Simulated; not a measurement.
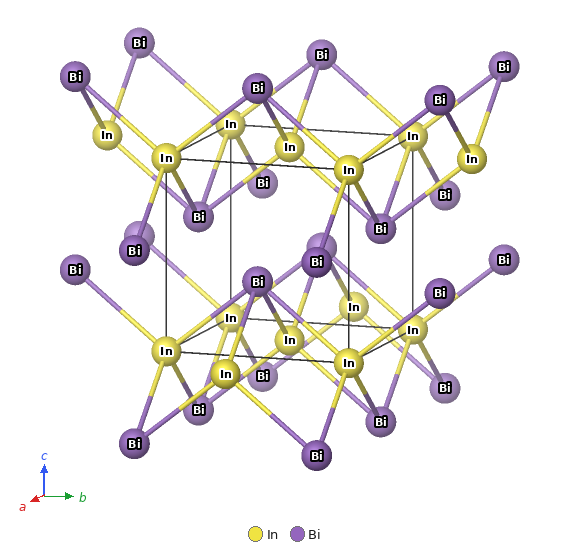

Drawn in the ball-and-stick manner and seen slightly off an axis. The conventional unit cell is drawn as a box. Bonded atoms from the next cells complete the picture. Cell: a = 4.97 Å, b = 4.97 Å, c = 5.05 Å, α = 90.00°, β = 90.00°, γ = 90.00°.

It goes back to a structure as deposited in the Crystallography Open Database. Earlier steps of the study may have refined or changed the cell and positions. A calculation with the program used it as input.

> Characterise what is shown.

This is InBi. The space group is P4/nmm (No. 129); the lattice is primitive tetragonal. In the cell are 2 In, 2 Bi, which makes 2 formula units. Each In atom has four Bi in a distorted tetrahedral arrangement at about 3.2 Å around it. Bi is coordinated by four In at about 3.2 Å. The contacts within bonding distance build InBi layers parallel to (001).

Computational set-up: DFT PBE, scalar-relativistic, plane waves, PAW, a basis cut at 420 eV, k-point mesh 8×8×10, Gaussian smearing of 0.1 eV, no spin polarisation.

> Does it come out as a metal, or with a gap?

No gap: in this calculation bands cross the Fermi level.

> Give the Bader charge of each element.

In +0.19 e; Bi -0.19 e.

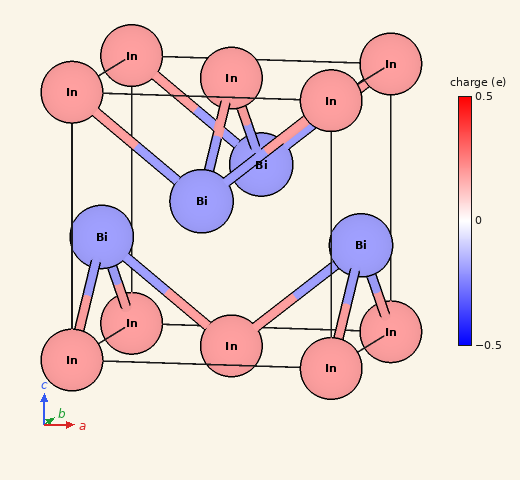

The atoms coloured by those charges. The run's cell of 4 atoms is drawn.

> Is the structure relaxed at this level of theory?

Yes. All forces vanish to within 0.01 eV/Å. The pressure is 0.0 GPa, close to zero.

Cost: a run of the PBE single point behind this (4 atoms in its input) took 1.8 min on one thread of Arm Neoverse V2. Launch command: `dft run input.yaml --threads 1 --pin off --max-ram 2560MiB --backend cpu --events-out ev --progress --plain --runs-dir out`. The host was shared with other jobs. The program was a development build.
